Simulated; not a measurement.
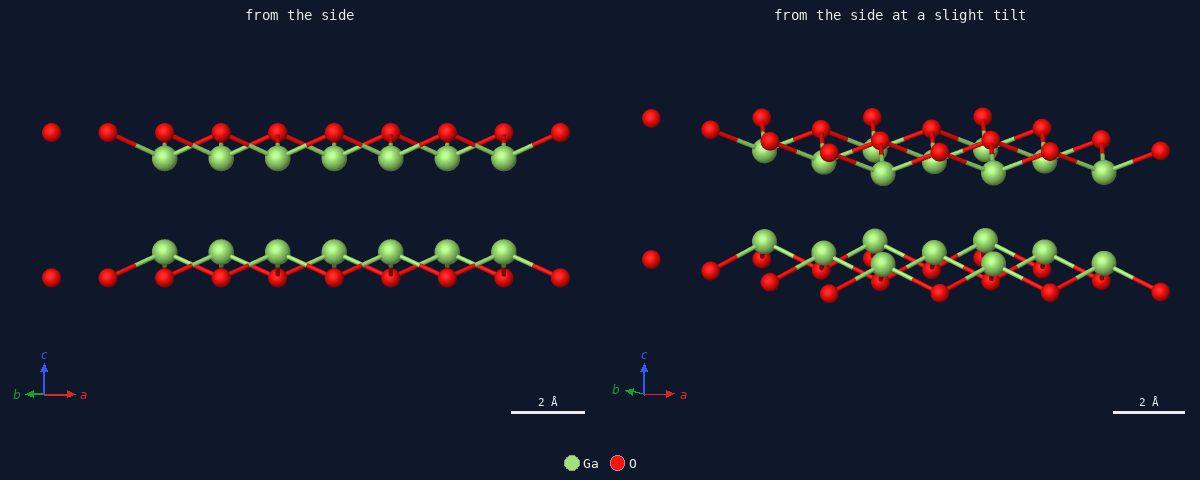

A ball-and-stick picture of a periodic slab, seen from the side and from the side at a slight tilt. The surface normal points up in side views; the vacuum is left out. 3×3 cells are drawn in the plane, with atoms at the edges repeated.

The cell holds 2 Ga, 2 O.

Q: Which elements lie outermost on each side?

A: The top face ends in O, the bottom face in O. The two faces are alike.

Q: How far does the slab extend along the normal?

A: About 4.0 Å from the lowest to the highest atom.

Q: Give the sequence of planes from the top.

A: Four planes: O / Ga / Ga / O.

Q: How are the atoms bonded?

A: About every Ga there are three O in a trigonal pyramidal arrangement at about 1.9 Å. Around each O lie three Ga in a trigonal pyramidal arrangement at about 1.9 Å. Some metal-metal contacts may not be counted. The contacts within bonding distance build GaO layers parallel to the surface.

The structure was taken from a structure listed in the Materials Project, with elements exchanged, so it need not be a known form of the compound. The cell was then strained or its atoms displaced on purpose. A calculation with the program used it as input.

Run time: the PBE single point behind this (4 atoms in its input) took 10 s (wall time) on one thread (processor not recorded). The program was a development build.
